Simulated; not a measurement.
The coordinates of a crystal:

```cif
data_structure
_symmetry_space_group_name_H-M 'I -4 m 2'
_symmetry_Int_Tables_number 119
_cell_length_a 4.0628
_cell_length_b 4.0628
_cell_length_c 6.0480
_cell_angle_alpha 90.000
_cell_angle_beta 90.000
_cell_angle_gamma 90.000
_cell_volume 99.83
loop_
_atom_site_label
_atom_site_type_symbol
_atom_site_symmetry_multiplicity
_atom_site_Wyckoff_symbol
_atom_site_fract_x
_atom_site_fract_y
_atom_site_fract_z
_atom_site_occupancy
In1 In 2 a 0.00000 0.00000 0.00000 1
As1 As 2 c 0.00000 0.50000 0.25000 1
```

Q: Characterise the structure given above.

A: It has the composition InAs. The symmetry is that of I-4m2 (No. 119), on a body-centred tetragonal lattice. One cell contains 2 In, 2 As, 4 atoms in all. The polyhedra are InAs4 tetrahedra; they share corners. Each In atom has four As in a tetrahedral arrangement at 2.53 Å around it. Each As atom has four In in a tetrahedral arrangement at 2.53 Å around it. The bonds build a three-dimensional framework.

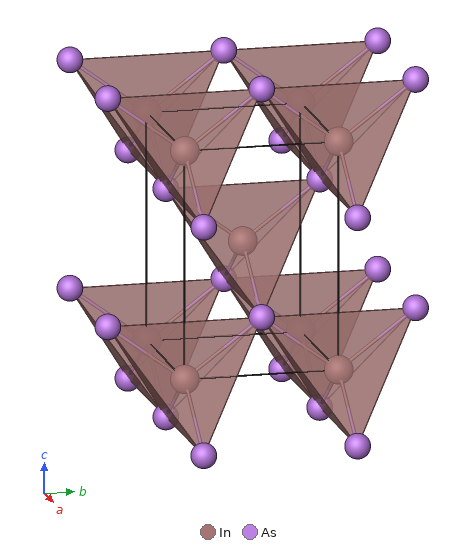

The image is a polyhedral drawing of a crystal, viewed slightly off an axis. The lines enclose the conventional unit cell; boundary atoms appear with their images. Some neighbours outside the box are added.

The structure comes from a structure as deposited in the Crystallography Open Database. The cell was then strained or its atoms displaced on purpose. It was run through an electronic-structure code as a DFT input.

At this level of theory the run's own cell isn't at rest (compressed, at 12 GPa), so its distances can differ from those at equilibrium, the more so the softer the solid.

The PBE single point behind this (2 atoms in its input) took 43 s on one thread of Intel Xeon at 2.5 GHz (Skylake/Cascade Lake), with a peak memory of 0.54 GiB. The command was `dft run input.yaml --threads 1 --pin off --max-ram 2560MiB --backend cpu --events-out ev --progress --plain --runs-dir out`. The host was shared, and the program was a development build.
